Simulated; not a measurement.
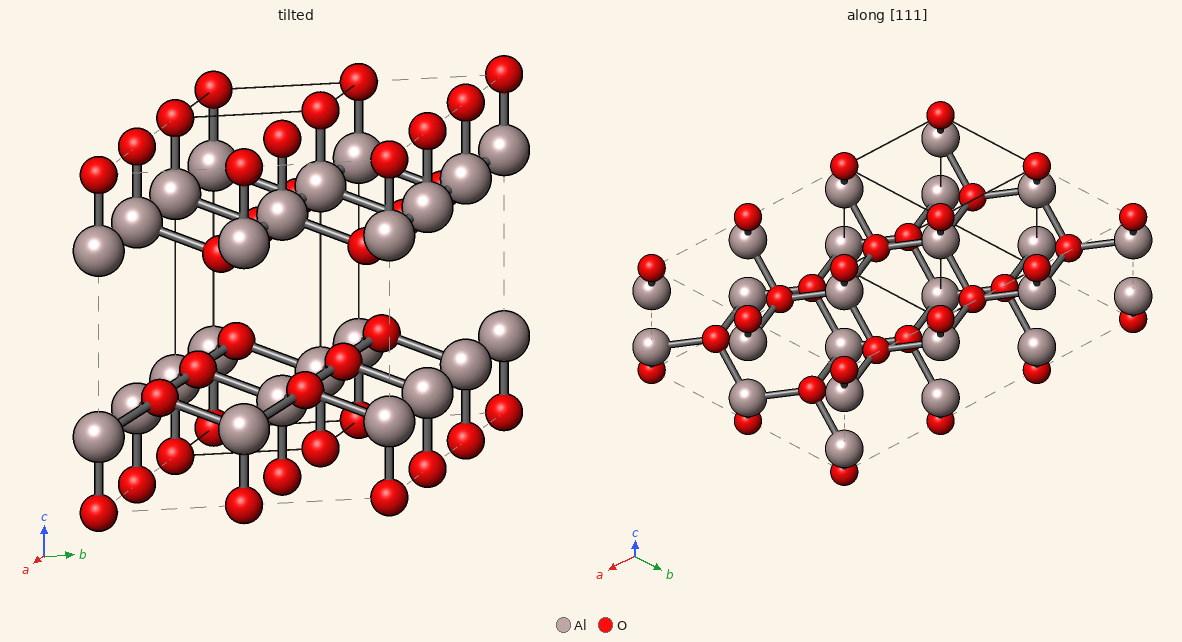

Shown here is a ball-and-stick view of the crystal, taken slightly off an axis and along [111]. Solid lines give the conventional unit cell, repeated here 3×2×1 times. Cell: a = 3.081 Å, b = 3.081 Å, c = 7.046 Å, α = 90.00°, β = 90.00°, γ = 120.00°.

- Chemical formula Al2O3.
- Its lattice is primitive hexagonal, its space group P-3m1 (No. 164).
- There are 5 atoms in the cell: 2 Al, 3 O.
- About every Al there are four O in a distorted tetrahedral arrangement at about 1.6 to 1.9 Å. O takes two kinds of site: 2d with three Al in a trigonal pyramidal arrangement at about 1.9 Å; 1a with two Al in a linear arrangement at about 1.6 Å.
- The contacts within bonding distance build Al2O3 layers parallel to (001).

The structure was taken from a structure listed in the Materials Project. The cell was then strained or its atoms displaced on purpose. It was the input of a calculation with the program.

At this level of theory the cell isn't at rest (compressed, at 4 GPa and forces up to 3.8 eV/Å), so its distances can differ from those at equilibrium, the more so the softer the solid.

Timing: the PBE+D3(BJ) single point behind this (5 atoms in its input) took 3 s of wall time on one thread of Arm Neoverse V2, with a peak memory of 0.33 GiB. The command was `dft run input.yaml --threads 1 --pin off --max-ram 2560MiB --backend cpu --events-out ev --progress --plain --runs-dir out`. The host was shared, and the program was a development build.
